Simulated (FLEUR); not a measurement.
Consider CO₂.

```xyz
12
Lattice="3.9495 0.0000 0.0000 0.0000 3.9495 0.0000 0.0000 0.0000 6.0281" Properties=species:S:1:pos:R:3 pbc="T T T"
O     1.3223    0.9874    3.7676
O     3.2970    2.9621    0.7535
O     0.6524    0.9874    0.7535
O     2.6272    2.9621    3.7676
O     0.9874    2.6272    2.2605
O     2.9621    0.6524    5.2746
O     2.9621    1.3223    2.2605
O     0.9874    3.2970    5.2746
C     0.0000    0.0000    0.0000
C     1.9747    1.9747    3.0141
C     0.0000    1.9747    1.5070
C     1.9747    0.0000    4.5211
```

Space group I-42d; a structure from a database of computed crystals, not necessarily the ambient phase.

These are results of Kohn-Sham DFT of a periodic cell, PBEsol, all-electron (FLEUR), not measurements.

Q: What can the converged electron density tell about the bonding?

A: C–O (1.40 Å): ρ at the midpoint is about 2.1 e/Å³, with its minimum of 1.9 e/Å³ about 0.5 Å from C.

Q: Does the calculation make it a metal, or give it a gap?

A: It is gapped, with a Kohn–Sham gap of 7.6 eV on the k-point mesh, an upper bound to the gap of this method.

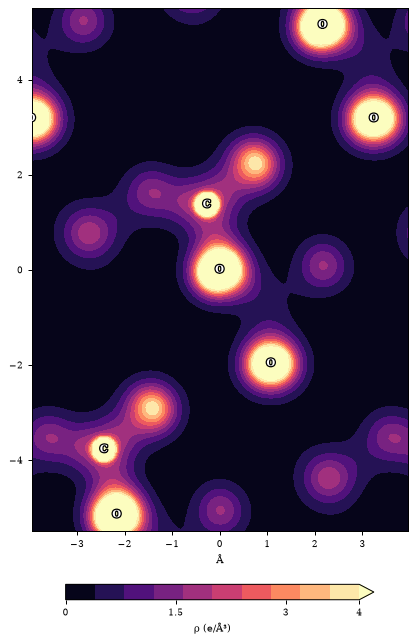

Computed electron density on the (111) plane of the conventional cell. Atoms just off the plane (O, 0.4 Å away and C, 0.5 Å away) can leave unmarked features too.

Timing: the PBEsol band structure behind this (6 atoms in its input) took 8.4 min of wall time on 4 MPI ranks of Arm Neoverse V1. Command: `inpgen -f crystal.txt -profile fastHighL; mpirun -n 4 fleur_MPI -pe_per_kpt 1; mpirun -n 4 fleur_MPI -pe_per_kpt 1 (bands)`. The host was shared, so the time is rough.
